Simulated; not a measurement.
Read the following structure.

```xyz
16
Lattice="5.9950 0.0000 0.0000 0.0000 5.9950 0.0000 0.0000 0.0000 5.9950" Properties=species:S:1:pos:R:3 pbc="T T T"
Ag    2.9975    1.4987    0.0000
Ag    4.4962    0.0000    2.9975
Ag    2.9975    4.4962    0.0000
Ag    1.4987    0.0000    2.9975
Ag    0.0000    2.9975    1.4987
Ag    0.0000    2.9975    4.4962
P     0.0000    0.0000    0.0000
P     2.9975    2.9975    2.9975
O     2.0960    2.0960    2.0960
O     5.0935    0.9015    0.9015
O     3.8990    3.8990    2.0960
O     0.9015    5.0935    0.9015
O     2.0960    3.8990    3.8990
O     5.0935    5.0935    5.0935
O     3.8990    2.0960    3.8990
O     0.9015    0.9015    5.0935
```

Q: What does this file describe?

A: The stoichiometry is Ag3PO4. It belongs to space group P-43n (No. 218) and has a primitive cubic lattice. In the cell are 6 Ag, 2 P, 8 O, which makes 2 formula units. Each Ag has four O at 2.36 Å. Each P atom is coordinated by four O in a tetrahedral arrangement at 1.56 Å. Each O atom is coordinated by three Ag and one P in a distorted tetrahedral arrangement (2.36 Å to Ag, 1.56 Å to P). Some metal-metal contacts may not be counted. The bonds build a three-dimensional framework.

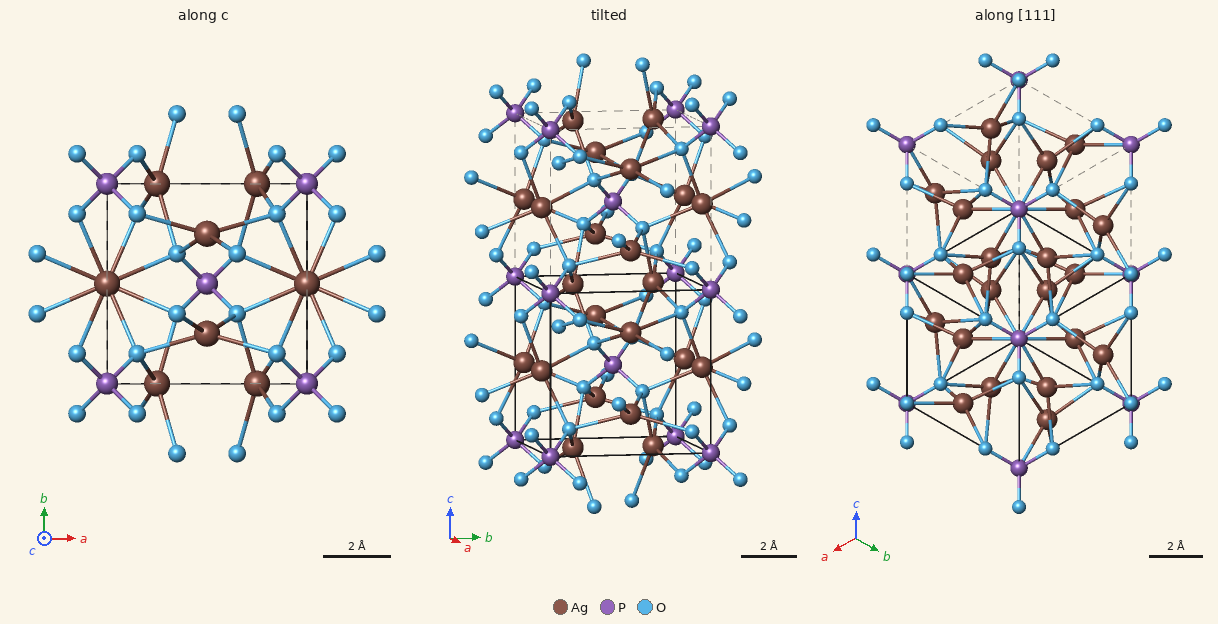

An orthographic ball-and-stick view of the structure, along the c axis, slightly off an axis and along [111]. One conventional unit cell is drawn solid; the view covers 1×1×2 cells. Some neighbours outside the box are added.

Its origin is a structure as deposited in the Crystallography Open Database. The atoms were relaxed in a fixed cell with DFT, PBE, plane-wave PAW, scalar-relativistic.

At this level of theory the cell isn't at rest (compressed, at 5 GPa), so its distances can differ from those at equilibrium, the more so the softer the solid.

Cost: the run behind this (16 atoms in its input) took 3.2 min (wall time) on one thread of Arm Neoverse V1. Command: `dft run input.yaml --threads 1 --pin off --max-ram 2560MiB --backend cpu --events-out ev --progress --plain --runs-dir out`. The host was shared, and the program was a development build.
